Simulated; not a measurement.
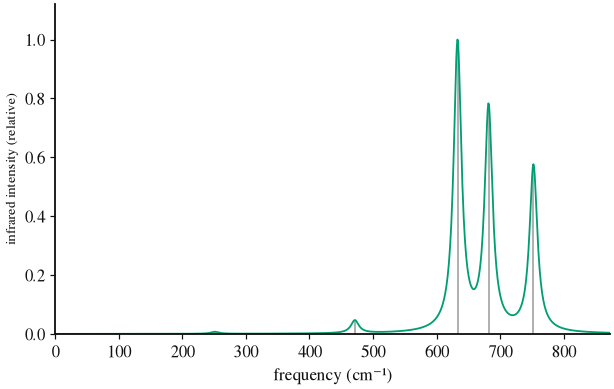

Plotted: infrared spectrum of the zone-centre phonons for AlGaN₂, space group P-4m2 (No. 115). Lines are broadened by Lorentzians of 15 cm⁻¹ full width; the spectrum is scaled to its strongest line. These are zero-field (TO) frequencies; inactive modes don't show.

Cell as given: a = 3.069 Å, b = 3.069 Å, c = 4.312 Å, α = 90.00°, β = 90.00°, γ = 90.00°; 4 atoms.

How it was computed, with an electronic-structure code: infrared-active and silent optical phonons at the zone centre of an insulator with atoms at rest in the given cell, intensity summed over the level, zero macroscopic field, imaginary frequencies are negative; PAW. Level: PBE, no spin polarisation.

wave cutoff 420 eV; k mesh 8×8×6; occupations fixed; pressure 22 GPa.

This calculation gives: strongest infrared line 633.0 cm⁻¹ and highest clear line 752.4 cm⁻¹.

Now the cell is expanded by 4.5 % in volume, to 10.61 Å³/atom, with shape and atoms relaxed (pressure 11 GPa against 22). How do these quantities change?

The strongest infrared line falls from 633.0 to 595.0 cm⁻¹ (−6.0 %) and the highest clear line falls from 752.4 to 702.9 cm⁻¹ (−6.6 %). The shift of the strongest infrared line amounts to a Grüneisen parameter of 1.39.

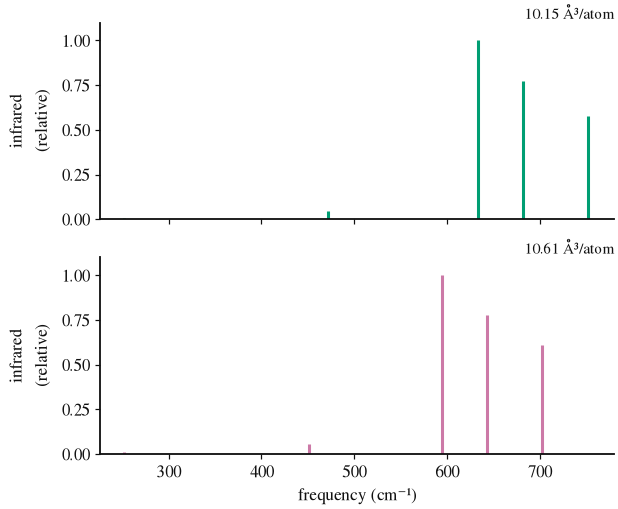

The two results together.

For both, limits of the calculation: response not fully shown to be converged on the k mesh.

Run times: of two timed runs behind this (PBE phonon), the shorter needed 1.7 min of wall time and the longer 2.1 min, on one thread of Intel Xeon Platinum 8375C (Ice Lake). Launch command: `dft run input.yaml --threads 1 --pin off --max-ram 3072MiB --backend cpu --events-out ev --progress --plain --runs-dir out`. The hosts were shared, and the program was a development build.
